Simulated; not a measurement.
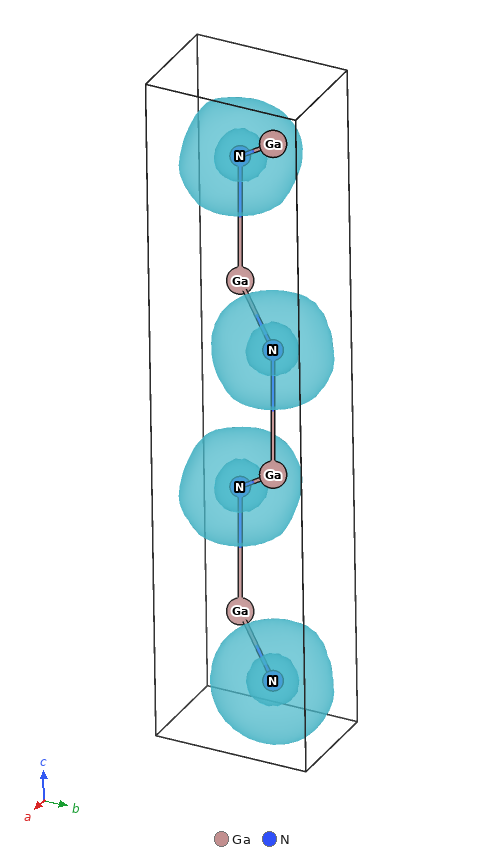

Figure. GaN. Isosurface of the ELF at 0.65 (cyan), seen slightly off an axis. Core shells and regions of very low density are left out. Sticks mark near contacts.

Space group P1; not relaxed (largest force 1.0 eV/Å).

Level of theory: DFT PBE, scalar-relativistic, plane waves, PAW.

```
Ga N
1.0
    -3.21843    0.00000    0.00000
    -1.60921   -2.78724    0.00000
    -0.64369    0.00000   10.48606
Ga N
4 4
Cartesian
  -1.6092 -0.9291 1.6339
  -1.6092 -0.9291 6.8770
  -3.2184 -1.8582 9.4985
  -3.2184 -1.8582 4.2555
  -1.6092 -0.9291 8.8521
  -1.6092 -0.9291 3.6091
  -3.2184 -1.8582 0.9876
  -3.2184 -1.8582 6.2306
```

What do the ELF domains correspond to?

The surface consists of four regions wrapped around N (the valence shell of each), counted in one cell of 8 atoms. Regions shared between cells count once.

Values along the shortest contacts:
Ga–N (1.97 Å): the ELF peaks at about 0.85 in the valence shell of N, 0.7 Å from its nucleus, and is about 0.45 at the midpoint. Ga–N (2.08 Å): the ELF peaks at about 0.85 in the valence shell of N, 0.7 Å from its nucleus, and is about 0.45 at the midpoint.

Cost: the PBE single point behind this (8 atoms in its input) took 36 s (wall time) on 2 threads of Arm Neoverse V1, with a peak memory of 0.65 GiB. The command was `dft run input.yaml --threads 2 --pin off --max-ram 5120MiB --backend cpu --events-out ev --progress --plain --runs-dir out`. The host was shared, so the time is rough. The program was a development build.
